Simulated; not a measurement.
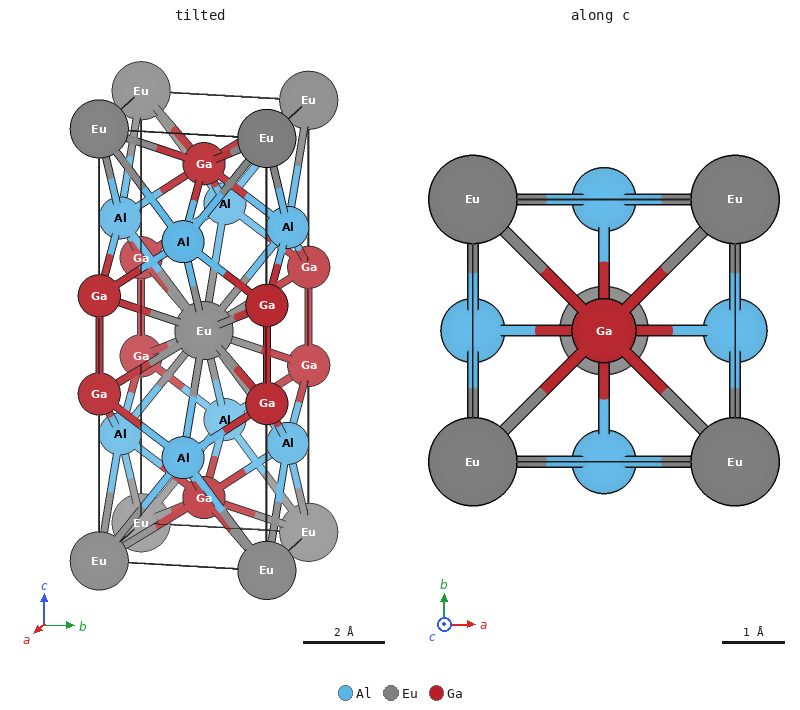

The figure gives a ball-and-stick picture of the atoms, viewed slightly off an axis and along the c axis. The conventional unit cell is drawn as a box.

EuAl2Ga2, ThCr₂Si₂ type, space group I4/mmm (No. 139), a = 4.293 Å, b = 4.293 Å, c = 11.029 Å, α = 90.00°, β = 90.00°, γ = 90.00°. Provenance: a structure listed in the Materials Project. Earlier steps of the study, as a rule a relaxation of our own, may have changed the cell and positions, so they can lie some per cent off the listed ones. A calculation with the program used it as input.

This one geometry was computed with an electronic-structure code (DFT, plane waves, PAW) at four levels of theory: PBE with spin-orbit coupling, LDA, r2SCAN and PBEsol.

> Which level gives the highest pressure at this volume, and what does that say about its equilibrium volume?

Highest: PBE with spin-orbit coupling (-0.1 GPa), which points to the largest equilibrium volume. Lowest, with the smallest volume: LDA (-5.0 GPa). Levels within 0.5 GPa of each other can't be told apart.

> How does the band gap change with the level of theory?

All levels give a metal.

> Collect the results in a table.

| level | cutoff (eV) | k-mesh of the run's cell | gap (eV) | pressure (GPa) | absolute moment (μB/atom) |
| --- | --- | --- | --- | --- | --- |
| PBE with spin-orbit coupling | 420 | 10×10×10 | metal | -0.1 | 1.42 |
| LDA | 420 | 10×10×10 | metal | -5.0 | 1.41 |
| r2SCAN | 500 | 10×10×10 | metal | -1.3 | 1.47 |
| PBEsol | 420 | 10×10×10 | metal | -2.8 | 1.42 |

Gaps are taken on the k-mesh, the band path or extra points of each run.

Wall-clock times with 5 atoms in the input: PBEsol single point, 9.2 s; LDA single point, 12 s; r2SCAN single point, 37 s; PBE single point with spin-orbit coupling, 2.3 min. They ran on 4 threads of Intel Xeon 6975P-C (Granite Rapids). Launch command: `dft run input.yaml --threads 4 --pin off --max-ram 7168MiB --backend cpu --events-out ev --progress --plain --runs-dir out`. This isn't a like-for-like benchmark. The hosts were shared, and the program was a development build.
